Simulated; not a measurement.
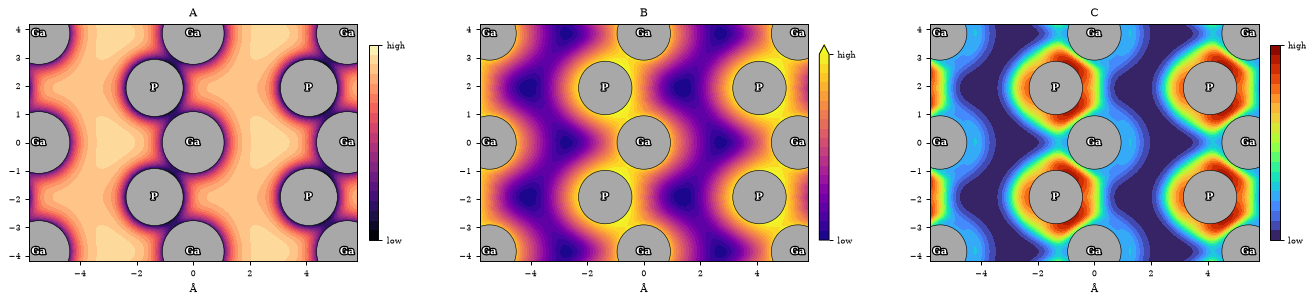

GaP: 3 fields on the (011) plane of the conventional cell, with unlabelled colour scales. Grey discs cover the atomic cores.

Space group F-43m.

All numbers below come from Kohn-Sham DFT of a periodic cell, HSEsol, built-in PAW.

### Match the panels to the quantities (electron localisation function, electrostatic potential energy of an electron and valence pseudo-density).

Panel A: electrostatic potential energy of an electron (low next to the atoms, rising into the space between them). Panel B: valence pseudo-density. Panel C: electron localisation function. From the grid: Ga–P (2.36 Å): ρ at the midpoint is about 0.56 e/Å³; the ELF peaks at about 0.95 in the valence shell of P, 0.8 Å from its nucleus, and is about 0.80 at the midpoint.

Time and hardware: the HSEsol single point behind this (2 atoms in its input) took 5.3 s of wall time on 2 threads of Intel Xeon 6975P-C (Granite Rapids), with a peak memory of 0.61 GiB. The host was shared, and the program was a development build.
